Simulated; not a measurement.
Geometry relaxation of MoTe2 (part 1 of 2)

The run: geometry relaxation of MoTe2 (slab, 6 atoms in the cell). Method and program: DFT PBE+D3(BJ), scalar-relativistic, plane waves, PAW, PAW set soft_1, no spin polarisation.

The structure derives from an entry of the Crystallography Open Database. The input holds or restrains some coordinates. Figures and captions count atoms from 1; the log counts them from 0 in places.

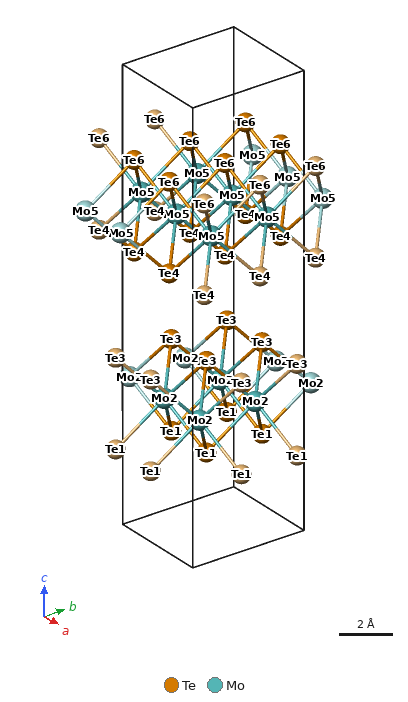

*The input geometry (ball-and-stick view of the 2 × 2 repeat of the cell, with the vacuum cut short, seen slightly off an axis; neighbours outside the cell are drawn fainter; atoms are numbered from 1 in the order of the input). An atom can appear more than once, as a periodic image.*

Results in brief

```tsv
quantity	value
outcome	converged under the restraints of the input
electrons treated	92
free energy	−37836.5836 eV
vacuum level above the Fermi level, top face	4.26 eV
vacuum level above the Fermi level, bottom face	4.26 eV
Fermi energy	5.497 eV
gap on the k-point mesh	1.10 eV
final volume	263.34 Å³
vacuum level above the Fermi level (upper face)	4.26 eV
largest force (length of the vector) at the end, held atoms and coordinates included	0.066 eV/Å
hardware	1 thread of Intel Xeon (Sapphire Rapids), 32 GiB of memory available, shared host
wall time	5.3 min
peak memory	0.78 GiB
```

The input
```yaml
crystal:
  lattice:
    - [3.5038817003, 0.0, 0.0]
    - [-1.7519408501, 3.0344505643, 0.0]
    - [0.0, 0.0, 24.767719909]
  atoms:
    - { symbol: Te, position: [0.3333333333, 0.6666666667, 0.1816881011] }
    - { symbol: Mo, position: [0.6666666667, 0.3333333333, 0.2550062467] }
    - { symbol: Te, position: [0.3333333333, 0.6666666667, 0.3283616122] }
    - { symbol: Te, position: [0.3333333333, 1.0, 0.4883601541] }
    - { symbol: Mo, position: [0.0, 1.3333333333, 0.5617169201] }
    - { symbol: Te, position: [0.3333333333, 1.0, 0.635033027] }
basis:
  ecutwfc: 420
kpoints:
  mp_grid: { grid: [9, 9, 1] }
hamiltonian:
  xc: pbe
  pseudopotentials: { kind: paw, paw: { folder: soft_1 } }
  dispersion: d3bj
scf:
  occupations: { method: gaussian, width: 0.05 }
output:
  forces: true
  eigenvalues: true
relax:
  adjacent_minimum: "off"
  f_tol: 0.003
  max_steps: 20
  constraints: [{ site: 0 }, { sites: [1, 2, 3, 4, 5], fix: xy }]
efield:
  axis: 3
  dipole_correction: true
  ramp_width: 0.04
```

Command:
```bash
dft run input.yaml --threads 1 --pin off --max-ram 3072MiB --backend cpu --events-out ev --progress --plain --runs-dir out
```

The program's output
```
Engine: dft, x86_64-unknown-linux-gnu
Pseudopotentials: kind: paw
Pseudopotential: Te, paw, valence charge 16, recommended cutoff 420 eV (normal), [file]
Pseudopotential: Mo, paw, valence charge 14, recommended cutoff 420 eV (normal), [file]
Functional definition: PBE
  parameter kappa = 0.804
  parameter beta = 0.06672455060314922
  exchange = pbe_x(kappa = kappa, mu = beta*pi^2/3)
  correlation = pbe_c(beta = beta)
Crystal: 6 atoms, lattice volume = 263.339 Å³
Basis set: ecut = 420 eV, 5141 PW (Γ), exchange–correlation on 48×48×360 points (8 copies of the dense FFT grid, shifted against one another)
Bands: 56, of which v1, the nominal top of the filled ones, is band 46 counted from 1 (45 counted from 0)
Symmetry: 1 space group operations
k-points: 41 of 81 (time reversal used)
Non-local potential: Te, projectors of the file, l = 0: 2, l = 1: 2, l = 2: 2, l = 3: 1
Non-local potential: Mo, projectors of the file, l = 0: 3, l = 1: 2, l = 2: 2, l = 3: 1
PAW form: soft (Blöchl's): semilocal exchange-correlation on the pseudo side does not see the compensation charge
PAW one-centre angular grid: Te, 590 points (default); XC on 64 Gauss nodes
PAW one-centre angular grid: Mo, 590 points (default); XC on 64 Gauss nodes
Initial density: superposition of atomic densities (neutral atoms: chi_scale 0, normalization atom)
Initial wavefunctions: pseudopotential atomic-orbital guess
Functional: x = pbe(κ = 0.804, μ = 0.2195149727645171), c = pbe(β = 0.06672455060314922)
SCF iter   1: F=—  HF=-37837.837229 eV  |F-HF|=—  |Δ(HF+E_count)|=         —  Δρ=3.69e-2  dr2=4.85e0  ethr=3.10e-3  p=0.000 e·Å  D=1.78e-9 V/Å  ΔV_dip=-0.00 eV  dr2_dipole=7.25e-9  V_vac-E_F(+/−)=4.97/4.97 eV  ⟨swp⟩=11.2  Hψ=10688  notcnv=0
efield: sawtooth ramp at fractional position 0.8884 (placed from the atoms, in the widest stretch of the axis that holds none; the zero of the levels goes with the place), width 0.0400; the density the first Hamiltonian is built on has a dipole p = 0.000 e·Å; the dipole correction subtracts the counter field D = 1.78e-9 V/Å, which shifts the + side's vacuum level by -0.00 eV against the − side's; the planar-averaged density in the ramp window peaks in size at 3.2e-7 e/Å³
preconditioner: auto → Resta (q_TF=auto, 2.290 Å⁻¹)  ε∞=4.2  [insulator: Δε(μ)=1.214 eV  Ē_g=7.681 eV  σ=0.050 eV  W_gap=1.00  n_scr=60 (ndim 8)  ℏωp=13.7 eV  f_vac=0.405  D(μ)=0.00/eV (n_scr^D=0)  ε∞_Penn≈4.2  vacuum switching on, ρ_ref=4.3e-3 e/Å³]
SCF iter   2: F=—  HF=-37836.947942 eV  |F-HF|=—  |Δ(HF+E_count)|=   8.89e-1  Δρ=1.64e-2  dr2=2.92e0  ethr=3.10e-3  p=-0.000 e·Å  D=-1.65e-5 V/Å  ΔV_dip=0.00 eV  dr2_dipole=2.88e-10  V_vac-E_F(+/−)=5.41/5.41 eV  ⟨swp⟩=3.0  Hψ=4212  notcnv=0  defer=120
SCF iter   3: F=—  HF=-37836.654112 eV  |F-HF|=—  |Δ(HF+E_count)|=   2.94e-1  Δρ=1.20e-2  dr2=4.58e-1  ethr=3.10e-3  p=-0.000 e·Å  D=-1.68e-5 V/Å  ΔV_dip=0.00 eV  dr2_dipole=3.41e-9  V_vac-E_F(+/−)=4.57/4.57 eV  ⟨swp⟩=2.7  Hψ=2981  notcnv=0  defer=120
SCF iter   4: F=—  HF=-37836.579662 eV  |F-HF|=—  |Δ(HF+E_count)|=   7.44e-2  Δρ=5.15e-3  dr2=8.79e-2  ethr=4.98e-4  p=-0.000 e·Å  D=-1.84e-6 V/Å  ΔV_dip=0.00 eV  dr2_dipole=2.96e-9  V_vac-E_F(+/−)=4.47/4.47 eV  ⟨swp⟩=2.0  Hψ=3079  notcnv=0  defer=120
SCF iter   5: F=—  HF=-37836.563457 eV  |F-HF|=—  |Δ(HF+E_count)|=   1.62e-2  Δρ=1.01e-3  dr2=4.26e-3  ethr=9.55e-5  p=-0.000 e·Å  D=-1.38e-5 V/Å  ΔV_dip=0.00 eV  dr2_dipole=2.27e-8  V_vac-E_F(+/−)=4.33/4.33 eV  ⟨swp⟩=2.0  Hψ=3103  notcnv=0  defer=120
SCF iter   6: F=—  HF=-37836.563663 eV  |F-HF|=—  |Δ(HF+E_count)|=   2.06e-4  Δρ=4.46e-4  dr2=5.83e-3  ethr=4.63e-6  p=0.000 e·Å  D=3.78e-5 V/Å  ΔV_dip=-0.00 eV  dr2_dipole=2.60e-7  V_vac-E_F(+/−)=4.30/4.30 eV  ⟨swp⟩=2.2  Hψ=2946  notcnv=0  defer=120
SCF iter   7: F=—  HF=-37836.563306 eV  |F-HF|=—  |Δ(HF+E_count)|=   3.57e-4  Δρ=2.10e-4  dr2=2.37e-4  ethr=4.63e-6  p=-0.000 e·Å  D=-1.91e-6 V/Å  ΔV_dip=0.00 eV  dr2_dipole=1.35e-9  V_vac-E_F(+/−)=4.26/4.26 eV  ⟨swp⟩=2.0  Hψ=2452  notcnv=0  defer=120
SCF iter   8: F=—  HF=-37836.563264 eV  |F-HF|=—  |Δ(HF+E_count)|=   4.23e-5  Δρ=4.24e-5  dr2=1.13e-5  ethr=2.57e-7  p=-0.000 e·Å  D=-5.21e-6 V/Å  ΔV_dip=0.00 eV  dr2_dipole=5.25e-10  V_vac-E_F(+/−)=4.25/4.25 eV  ⟨swp⟩=3.1  Hψ=4645  notcnv=0  defer=120
SCF iter   9: F=—  HF=-37836.563312 eV  |F-HF|=—  |Δ(HF+E_count)|=   4.84e-5  Δρ=2.42e-5  dr2=3.40e-6  ethr=1.23e-8  p=0.000 e·Å  D=1.81e-6 V/Å  ΔV_dip=-0.00 eV  dr2_dipole=1.12e-8  V_vac-E_F(+/−)=4.24/4.24 eV  ⟨swp⟩=3.0  Hψ=4003  notcnv=0  defer=120
SCF iter  10: F=—  HF=-37836.563313 eV  |F-HF|=—  |Δ(HF+E_count)|=   1.60e-7  Δρ=2.17e-5  dr2=3.90e-6  ethr=3.70e-9  p=-0.000 e·Å  D=-1.43e-5 V/Å  ΔV_dip=0.00 eV  dr2_dipole=2.64e-8  V_vac-E_F(+/−)=4.24/4.24 eV  ⟨swp⟩=2.0  Hψ=3137  notcnv=0  defer=120
SCF iter  11: F=—  HF=-37836.563312 eV  |F-HF|=—  |Δ(HF+E_count)|=   3.45e-7  Δρ=6.48e-6  dr2=3.11e-7  ethr=3.70e-9  p=-0.000 e·Å  D=-5.44e-6 V/Å  ΔV_dip=0.00 eV  dr2_dipole=5.46e-10  V_vac-E_F(+/−)=4.24/4.24 eV  ⟨swp⟩=1.6  Hψ=2295  notcnv=0  defer=120
iter 12 did not close the SCF: its close was put off until two iterations running show no level that it waits for move by more than its bar (scf_convergence_deferred on its scf_iter line)
SCF iter  12: F=-37836.563312 eV  HF=-37836.563312 eV  |F-HF|=6.98e-8  |Δ(HF+E_count)|=   1.24e-8  Δρ=3.19e-6  dr2=7.84e-8  ethr=2.45e-10  p=-0.000 e·Å  D=-9.81e-6 V/Å  ΔV_dip=0.00 eV  dr2_dipole=4.82e-9  V_vac-E_F(+/−)=4.24/4.24 eV  ⟨swp⟩=14.9  Hψ=10050  notcnv=0
iter 13 did not close the SCF: its close was put off until two iterations running show no level that it waits for move by more than its bar (scf_convergence_deferred on its scf_iter line)
SCF iter  13: F=-37836.563312 eV  HF=-37836.563312 eV  |F-HF|=1.68e-9  |Δ(HF+E_count)|=   4.58e-9  Δρ=7.01e-7  dr2=3.38e-9  ethr=8.52e-11  p=-0.000 e·Å  D=-1.88e-6 V/Å  ΔV_dip=0.00 eV  dr2_dipole=9.94e-10  V_vac-E_F(+/−)=4.24/4.24 eV  ⟨swp⟩=3.0  Hψ=6263  notcnv=0
SCF iter  14: F=-37836.563312 eV  HF=-37836.563312 eV  |F-HF|=3.11e-9  |Δ(HF+E_count)|=   1.40e-9  Δρ=4.40e-7  dr2=2.63e-9  ethr=3.67e-12  p=-0.000 e·Å  D=-7.03e-6 V/Å  ΔV_dip=0.00 eV  dr2_dipole=1.09e-9  V_vac-E_F(+/−)=4.24/4.24 eV  ⟨swp⟩=1.5  Hψ=5455  notcnv=0
SCF 1 converged in 14 iterations: F = -37836.563312 eV  dr2 = 2.63e-9
  greatest PAW one-centre occupation: 0.999 electrons in one spin orbital (limit 2), on the Mo atom at site 4 (counted from 0), in its partial waves of l = 0
relax step   1: F+E_penalty+E_count = -37836.56331226 eV  Δ(F+E_penalty+E_count) = +0.000e0 eV  max|allowed force component| = 7.997e-2 eV/Å  Δτ_max = 0.0000 Å  (14 SCF iters, dr2 threshold 2.25e-7 eV, accepted)
Initial density: handed on by an earlier stage of this run
Initial wavefunctions: those handed on with the density
iter 1 solved again at ethr=1.97e-4 eV; its pass at ethr=3.10e-3 eV (dr2=1.82e-1 eV) is discarded
SCF iter   1: F=—  HF=-37836.601613 eV  |F-HF|=—  |Δ(HF+E_count)|=         —  Δρ=8.72e-3  dr2=1.81e-1  ethr=1.97e-4  p=-0.000 e·Å  D=-7.40e-6 V/Å  ΔV_dip=0.00 eV  dr2_dipole=4.69e-3  V_vac-E_F(+/−)=4.24/4.24 eV  ⟨swp⟩=1.6  Hψ=8888  notcnv=0  defer=114
efield: sawtooth ramp at fractional position 0.8884 (handed on by an earlier solve), width 0.0400; the density the first Hamiltonian is built on has a dipole p = -0.000 e·Å; the dipole correction subtracts the counter field D = -7.40e-6 V/Å, which shifts the + side's vacuum level by +0.00 eV against the − side's; the planar-averaged density in the ramp window peaks in size at 1.6e-6 e/Å³
preconditioner: auto → Resta (q_TF=auto, 2.290 Å⁻¹)  ε∞=4.6  [insulator: Δε(μ)=1.058 eV  Ē_g=7.272 eV  σ=0.050 eV  W_gap=1.00  n_scr=60 (ndim 8)  ℏωp=13.7 eV  f_vac=0.416  D(μ)=0.00/eV (n_scr^D=0)  ε∞_Penn≈4.6  vacuum switching on, ρ_ref=3.8e-3 e/Å³]
SCF iter   2: F=—  HF=-37836.578940 eV  |F-HF|=—  |Δ(HF+E_count)|=   2.27e-2  Δρ=4.66e-3  dr2=5.78e-2  ethr=1.96e-4  p=0.012 e·Å  D=8.40e-3 V/Å  ΔV_dip=-0.21 eV  dr2_dipole=3.62e-3  V_vac-E_F(+/−)=4.08/4.29 eV  ⟨swp⟩=2.4  Hψ=2815  notcnv=0  defer=114
SCF iter   3: F=—  HF=-37836.575342 eV  |F-HF|=—  |Δ(HF+E_count)|=   3.60e-3  Δρ=2.78e-3  dr2=3.68e-2  ethr=6.28e-5  p=-0.002 e·Å  D=-1.27e-3 V/Å  ΔV_dip=0.03 eV  dr2_dipole=2.61e-3  V_vac-E_F(+/−)=4.23/4.20 eV  ⟨swp⟩=2.3  Hψ=3391  notcnv=0  defer=114
SCF iter   4: F=—  HF=-37836.572476 eV  |F-HF|=—  |Δ(HF+E_count)|=   2.87e-3  Δρ=5.90e-4  dr2=2.02e-3  ethr=4.00e-5  p=0.002 e·Å  D=1.13e-3 V/Å  ΔV_dip=-0.03 eV  dr2_dipole=1.46e-5  V_vac-E_F(+/−)=4.23/4.26 eV  ⟨swp⟩=1.6  Hψ=2743  notcnv=0  defer=120
SCF iter   5: F=—  HF=-37836.572453 eV  |F-HF|=—  |Δ(HF+E_count)|=   2.30e-5  Δρ=3.27e-4  dr2=1.10e-3  ethr=2.19e-6  p=0.001 e·Å  D=7.63e-4 V/Å  ΔV_dip=-0.02 eV  dr2_dipole=1.47e-5  V_vac-E_F(+/−)=4.21/4.23 eV  ⟨swp⟩=2.1  Hψ=2775  notcnv=0  defer=120
SCF iter   6: F=—  HF=-37836.572398 eV  |F-HF|=—  |Δ(HF+E_count)|=   5.50e-5  Δρ=1.37e-4  dr2=1.78e-4  ethr=1.19e-6  p=0.000 e·Å  D=2.71e-4 V/Å  ΔV_dip=-0.01 eV  dr2_dipole=2.51e-6  V_vac-E_F(+/−)=4.23/4.24 eV  ⟨swp⟩=1.9  Hψ=2340  notcnv=0  defer=120
SCF iter   7: F=—  HF=-37836.572437 eV  |F-HF|=—  |Δ(HF+E_count)|=   3.84e-5  Δρ=8.34e-5  dr2=6.03e-5  ethr=1.94e-7  p=-0.000 e·Å  D=-4.10e-5 V/Å  ΔV_dip=0.00 eV  dr2_dipole=2.33e-6  V_vac-E_F(+/−)=4.24/4.24 eV  ⟨swp⟩=2.0  Hψ=2769  notcnv=0  defer=120
SCF iter   8: F=—  HF=-37836.572432 eV  |F-HF|=—  |Δ(HF+E_count)|=   4.81e-6  Δρ=1.69e-5  dr2=2.51e-6  ethr=6.55e-8  p=-0.000 e·Å  D=-2.37e-4 V/Å  ΔV_dip=0.01 eV  dr2_dipole=1.56e-7  V_vac-E_F(+/−)=4.24/4.24 eV  ⟨swp⟩=2.0  Hψ=2490  notcnv=0  defer=120
SCF iter   9: F=—  HF=-37836.572432 eV  |F-HF|=—  |Δ(HF+E_count)|=   2.90e-7  Δρ=6.65e-6  dr2=5.15e-7  ethr=2.73e-9  p=-0.001 e·Å  D=-3.68e-4 V/Å  ΔV_dip=0.01 eV  dr2_dipole=9.30e-8  V_vac-E_F(+/−)=4.25/4.24 eV  ⟨swp⟩=2.4  Hψ=2916  notcnv=0  defer=120
SCF iter  10: F=-37836.572432 eV  HF=-37836.572432 eV  |F-HF|=3.23e-7  |Δ(HF+E_count)|=   3.14e-8  Δρ=3.94e-6  dr2=2.43e-7  ethr=4.34e-10  p=-0.000 e·Å  D=-3.37e-4 V/Å  ΔV_dip=0.01 eV  dr2_dipole=1.36e-7  V_vac-E_F(+/−)=4.25/4.24 eV  ⟨swp⟩=13.8  Hψ=9398  notcnv=0
SCF 2 converged in 10 iterations: F = -37836.572432 eV  dr2 = 2.43e-7
[... from here on the iterations of each SCF are left out, up to the last one ...]
relax step   2: F+E_penalty+E_count = -37836.57243182 eV  Δ(F+E_penalty+E_count) = -9.120e-3 eV  max|allowed force component| = 2.431e-1 eV/Å  Δτ_max = 0.1948 Å  (10 SCF iters, dr2 threshold 4.00e-7 eV, accepted)
efield: sawtooth ramp at fractional position 0.8884 (handed on by an earlier solve), width 0.0400; the density the first Hamiltonian is built on has a dipole p = -0.000 e·Å; the dipole correction subtracts the counter field D = -3.37e-4 V/Å, which shifts the + side's vacuum level by +0.01 eV against the − side's; the planar-averaged density in the ramp window peaks in size at 1.1e-6 e/Å³
preconditioner: auto → Resta (q_TF=auto, 2.290 Å⁻¹)  ε∞=4.5  [insulator: Δε(μ)=1.102 eV  Ē_g=7.302 eV  σ=0.050 eV  W_gap=1.00  n_scr=60 (ndim 8)  ℏωp=13.7 eV  f_vac=0.420  D(μ)=0.00/eV (n_scr^D=0)  ε∞_Penn≈4.5  vacuum switching on, ρ_ref=3.9e-3 e/Å³]
SCF 3 converged in 8 iterations: F = -37836.582672 eV  dr2 = 6.64e-7
relax step   3: F+E_penalty+E_count = -37836.58267154 eV  Δ(F+E_penalty+E_count) = -1.024e-2 eV  max|allowed force component| = 1.185e-2 eV/Å  Δτ_max = 0.1011 Å  (8 SCF iters, dr2 threshold 3.69e-6 eV, accepted)
efield: sawtooth ramp at fractional position 0.8884 (handed on by an earlier solve), width 0.0400; the density the first Hamiltonian is built on has a dipole p = 0.000 e·Å; the dipole correction subtracts the counter field D = 2.80e-5 V/Å, which shifts the + side's vacuum level by -0.00 eV against the − side's; the planar-averaged density in the ramp window peaks in size at 1.1e-6 e/Å³
preconditioner: auto → Resta (q_TF=auto, 2.290 Å⁻¹)  ε∞=4.5  [insulator: Δε(μ)=1.105 eV  Ē_g=7.304 eV  σ=0.050 eV  W_gap=1.00  n_scr=60 (ndim 8)  ℏωp=13.7 eV  f_vac=0.420  D(μ)=0.00/eV (n_scr^D=0)  ε∞_Penn≈4.5  vacuum switching on, ρ_ref=3.9e-3 e/Å³]
SCF 4 converged in 5 iterations: F = -37836.582672 eV  dr2 = 2.79e-9
relax step   4: F+E_penalty+E_count = -37836.58267193 eV  Δ(F+E_penalty+E_count) = -3.880e-7 eV  max|allowed force component| = 1.191e-2 eV/Å  Δτ_max = 0.0000 Å  (5 SCF iters, accepted)
efield: sawtooth ramp at fractional position 0.8884 (handed on by an earlier solve), width 0.0400; the density the first Hamiltonian is built on has a dipole p = -0.000 e·Å; the dipole correction subtracts the counter field D = -4.91e-5 V/Å, which shifts the + side's vacuum level by +0.00 eV against the − side's; the planar-averaged density in the ramp window peaks in size at 1.1e-6 e/Å³
preconditioner: auto → Resta (q_TF=auto, 2.290 Å⁻¹)  ε∞=4.5  [insulator: Δε(μ)=1.087 eV  Ē_g=7.314 eV  σ=0.050 eV  W_gap=1.00  n_scr=60 (ndim 8)  ℏωp=13.7 eV  f_vac=0.423  D(μ)=0.00/eV (n_scr^D=0)  ε∞_Penn≈4.5  vacuum switching on, ρ_ref=3.9e-3 e/Å³]
SCF 5 converged in 14 iterations: F = -37836.583323 eV  dr2 = 2.25e-11
relax step   5: F+E_penalty+E_count = -37836.58332257 eV  Δ(F+E_penalty+E_count) = -6.506e-4 eV  max|allowed force component| = 2.036e-2 eV/Å  Δτ_max = 0.0989 Å  (14 SCF iters, accepted)
efield: sawtooth ramp at fractional position 0.8884 (handed on by an earlier solve), width 0.0400; the density the first Hamiltonian is built on has a dipole p = -0.000 e·Å; the dipole correction subtracts the counter field D = -2.71e-5 V/Å, which shifts the + side's vacuum level by +0.00 eV against the − side's; the planar-averaged density in the ramp window peaks in size at 1.4e-6 e/Å³
preconditioner: auto → Resta (q_TF=auto, 2.290 Å⁻¹)  ε∞=4.5  [insulator: Δε(μ)=1.100 eV  Ē_g=7.314 eV  σ=0.050 eV  W_gap=1.00  n_scr=60 (ndim 8)  ℏωp=13.7 eV  f_vac=0.422  D(μ)=0.00/eV (n_scr^D=0)  ε∞_Penn≈4.5  vacuum switching on, ρ_ref=3.9e-3 e/Å³]
SCF 6 converged in 6 iterations: F = -37836.583571 eV  dr2 = 3.15e-7
```
